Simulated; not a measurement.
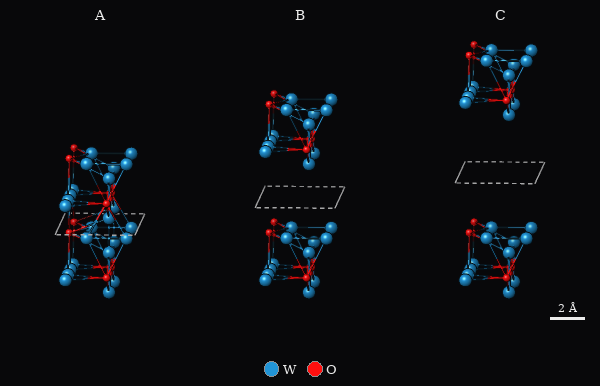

A scan of a crystal of W3O (Pm-3n) along one coordinate. Style: ball-and-stick. Shown: the layers on both sides of the dashed plane, from the side, nearly along that plane.

These are results of DFT PBEsol, scalar-relativistic, plane waves, PAW, not measurements. Settings: plane-wave cutoff 420 eV; k-point mesh 8 × 8 × 4; occupations gaussian; smearing width 0.15 eV; no spin polarisation. Energies (free energies at the smearing named) are counted from the relaxed crystal.

Question: Which coordinate changes from frame to frame?

Answer: The crystal is pulled apart rigidly along the normal of the (1 0 0) plane of the conventional cell, at a cut between a plane of O/W below and one of W above, 1.21 Å apart. In the frames the opening is −0.30 Å (A), 3.00 Å (B), 6.00 Å (C). One cut stands in each cell, which starts 9.7 Å high; nothing is relaxed, and the dashed outline marks the cut. Their energies are 0.75 J/m², 5.14 J/m², 5.38 J/m².

Time and hardware: 8 of the runs behind this (PBEsol single point; inputs of 16 atoms) took 31 s to 2.1 min of wall time each (median 75 s), on 2 threads of AMD EPYC 7R43 (Zen 3). The hosts were shared with other jobs. The program was a development build.
